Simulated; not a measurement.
Consider Ge2H.

```
Ge H
1.0
     3.96718    0.00000    0.00000
    -1.98359    3.43568    0.00000
     0.00000    0.00000    6.97441
Ge H
4 2
Cartesian
  1.9836 1.1452 0.5086
  0.0000 2.2905 3.9958
  1.9836 1.1452 2.9786
  0.0000 2.2905 6.4658
  0.0000 0.0000 1.7436
  0.0000 0.0000 5.2308
```

Space group P6₃/mmc; a cell that goes back to a database of computed crystals (as listed there, or changed since), not necessarily the ambient phase.

The calculation used an electronic-structure code, DFT PBE, scalar-relativistic, plane waves, PAW.

Predict the valence pseudo-density and electron localisation function between the atoms.

Ge–Ge (2.47 Å): the density is about 0.47 e/Å³ at the midpoint; the ELF peaks at about 0.75 between the atoms.
Ge–H (2.60 Å): the density is about 0.17 e/Å³ at the midpoint; the ELF climbs to about 1 towards the hydrogen.

Does the calculation make it a metal, or give it a gap?

It is metallic or semimetallic at this level of theory: no gap opens.

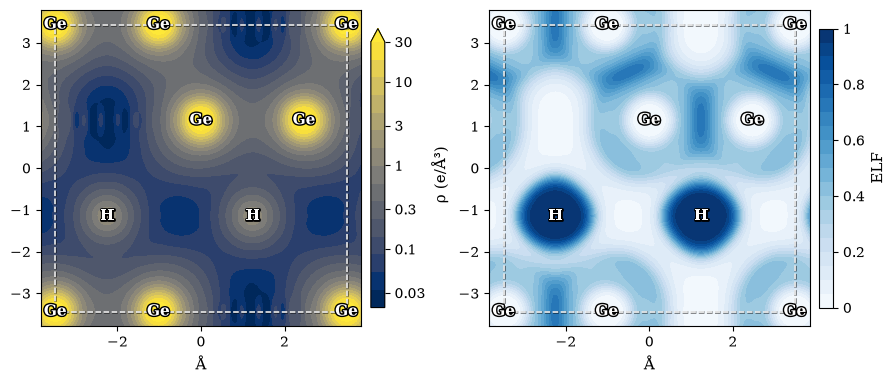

Computed valence pseudo-density and electron localisation function on the (110) plane of the conventional cell, in this order. 

Run time: the PBE cell relaxation behind this (6 atoms in its input) took 21 s of wall time on 2 threads of Arm Neoverse V1, with a peak memory of 0.46 GiB. Command: `dft run input.yaml --threads 2 --pin off --max-ram 5120MiB --backend cpu --events-out ev --progress --plain --runs-dir out`. The host was shared, so the time is rough. The program was a development build.
